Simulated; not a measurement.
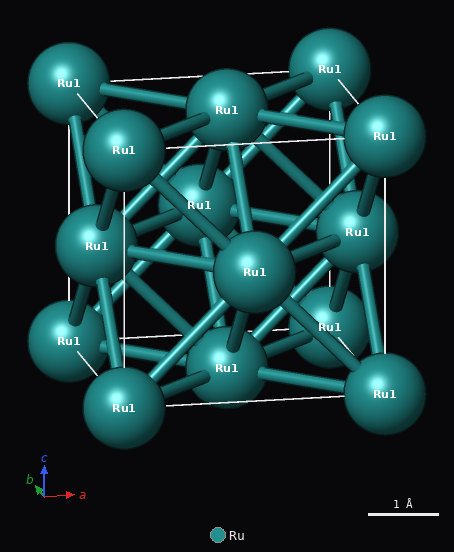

The starting point is a symmetric starting cell of Ru. The picture is a ball-and-stick view of the conventional cell (4 times the calculation's cell), seen slightly off an axis. Lengths and directions refer to the drawn axes.

Level of theory: DFT PBEsol, scalar-relativistic, plane waves, PAW. Set-up: plane-wave cutoff 420 eV; k-point mesh 18 × 18 × 18; occupations gaussian; smearing width 0.1 eV; no spin polarisation.

The variant: All lengths are scaled by −1.7 % (volume −4.9 %), the atoms keeping their fractional coordinates. No relaxation follows. The starting cell wasn't computed here and needn't be at equilibrium, so the pressure needn't be due to the change alone.

Input
```yaml
crystal:
  lattice:
    - [0.0, 1.8834025, 1.8834025]
    - [1.8834025, 0.0, 1.8834025]
    - [1.8834025, 1.8834025, 0.0]
  atoms:
    - { symbol: Ru, position: [0.0, 0.0, 0.0] }
basis:
  ecutwfc: 420
kpoints:
  mp_grid: { grid: [18, 18, 18] }
hamiltonian:
  xc: pbesol
scf:
  occupations: { method: gaussian, width: 0.1 }
output:
  forces: true
  stress: true
  eigenvalues: true
```

Command:
```bash
dft run input.yaml --threads 1 --pin off --max-ram 1331MiB --backend cpu --events-out ev --progress --plain --runs-dir out
```

**What does the calculation give for the changed structure?**

The pressure is 0.4 GPa (not all of it need come from the change, since the unchanged cell can be under pressure at this level too). All forces vanish by symmetry. Among the bonded contacts that change: Ru–Ru 2.708 → 2.664 Å. The space group stays Fm-3m (No. 225).

Drawn alike, the variant:

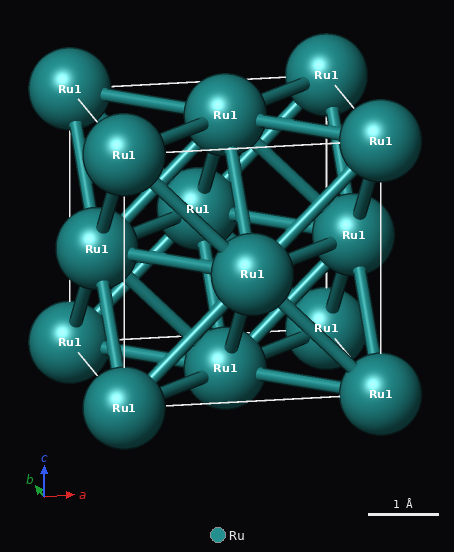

The PBEsol single point behind this took 4.1 s on one thread (processor not recorded). The program was a development build.
